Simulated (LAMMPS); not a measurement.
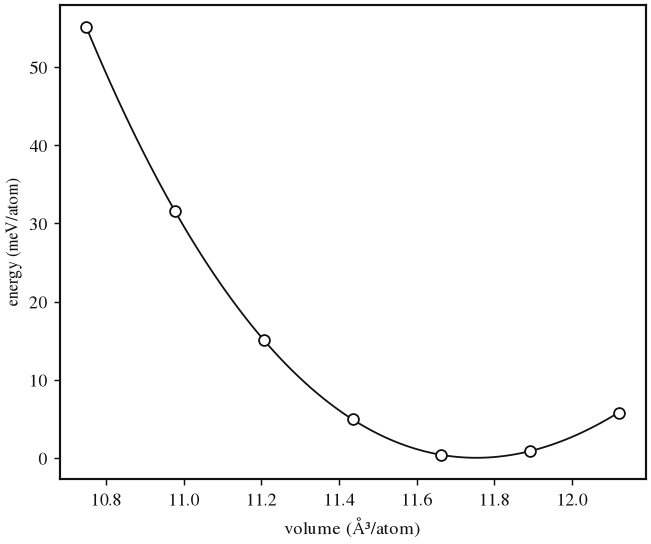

The picture above shows the energy against volume for Fe, space group Fmmm (No. 69).

Cell as given: a = 2.763 Å, b = 2.471 Å, c = 2.453 Å, α = 68.26°, β = 56.19°, γ = 55.55°; 1 atom.

Calculation (LAMMPS 22 Jul 2025 update 4): interatomic potential or force field; energies at scaled volumes of the given cell, shape and fractions fixed unless a setting frees them, counted from the fit's minimum, third-order Birch-Murnaghan fit.

```csv
setting,value
method,2NN MEAM
potentials,MoCoNiVFeAlCr_2nn.meam
```

Tabulate the plotted points.

```tsv
volume (Å³/atom)	energy (meV/atom)
10.75	55.16
10.98	31.59
11.21	15.10
11.44	4.92
11.66	0.38
11.89	0.86
12.12	5.80
```

Limits of the calculation: the atomic fractions, and in a volume scan the shape, are frozen while scaling, which makes layered, chain and framework solids too stiff.

Run time: the LAMMPS run behind this took 0.18 s of wall time on one thread of Arm Neoverse V2. Launch command: `lmp -in in.lammps -log none -nocite`. The host was shared with other jobs.
